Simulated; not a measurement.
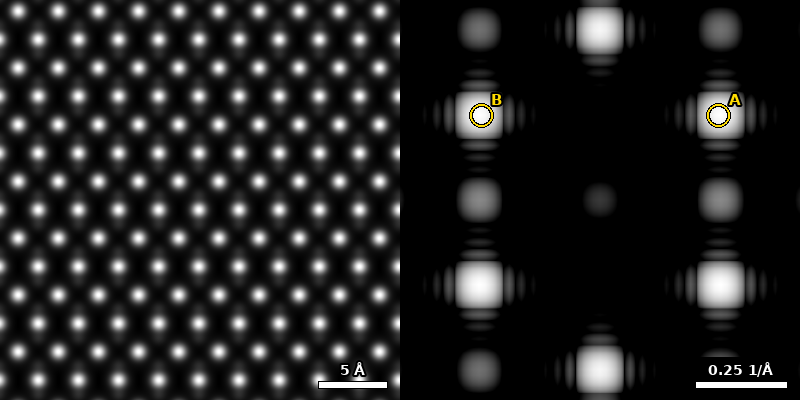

Dark-field STEM-like image of a crystal. Simulation: incoherent imaging, intensity Z^1.6 per atom, probe width 0.74 Å, thin sample. The probe carries 25 % of its weight in a tail 2.5 times as wide. The display is stretched by a gamma of 0.65; percentages refer to the linear signal.

The right panel is the modulus of the image's Fourier transform on a logarithmic scale.

Which lattice spacings do the marked spots stand for, and what angle do A and B enclose?

A: 2.5 Å, B: 2.5 Å; A and B enclose about 109°.

The crystal is Cu2O (Pn-3m, No. 224) along [110]; the spots are (1 -1 -1) and (-1 1 -1). Model: the geometry given to an electronic-structure calculation, possibly off equilibrium.

Run time: the run behind this (6 atoms in its input) took 9.6 s (wall time) on 2 threads (processor not recorded). The program was a development build.
